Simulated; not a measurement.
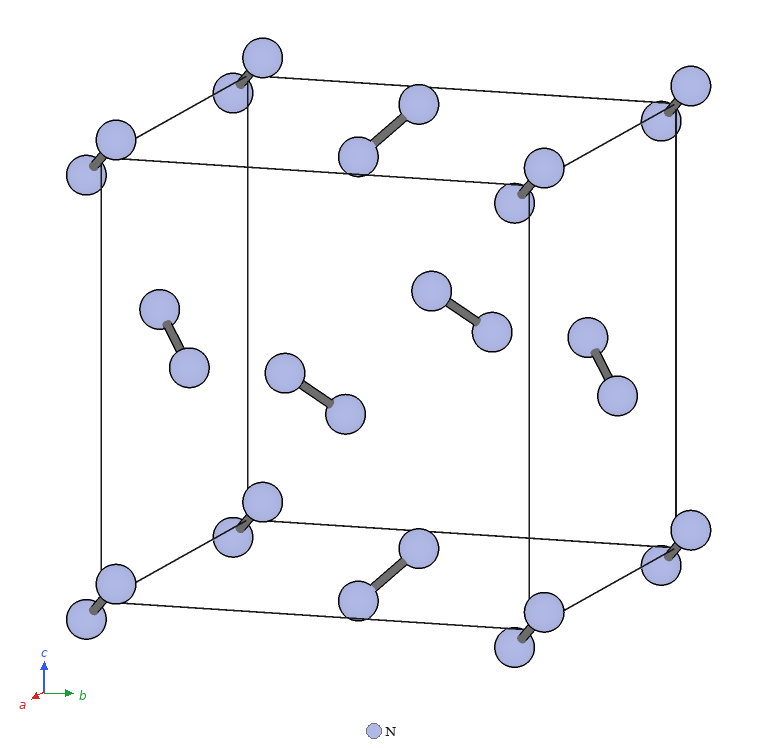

The image is a ball-and-stick drawing of a crystal, viewed slightly off an axis. One conventional unit cell is outlined, and atoms on its boundary appear in each equivalent place.

N, space group Pa-3 (No. 205), a = 6.03 Å, b = 6.03 Å, c = 6.03 Å, α = 90.00°, β = 90.00°, γ = 90.00°.

Computational set-up: DFT, PBEsol, plane waves (420 eV) with PAW, scalar-relativistic, k-grid 3×3×3, Fermi-Dirac smearing of 0.05 eV, no spin polarisation.

How large a gap does the method give, if there is one?

An insulator at this level, with a gap of 7.64 eV on the k-mesh (the true edges may lie between mesh points, so the gap can be somewhat smaller).

The initial geometry was a measured structure from the Crystallography Open Database. This is the structure after a relaxation with DFT, PBEsol, plane waves (420 eV) with PAW, scalar-relativistic.

The PBEsol relaxation behind this (8 atoms in its input) took 5.1 s of wall time on 4 threads of Arm Neoverse V1, with a peak memory of 0.43 GiB. The host was shared with other jobs. The program was a development build.
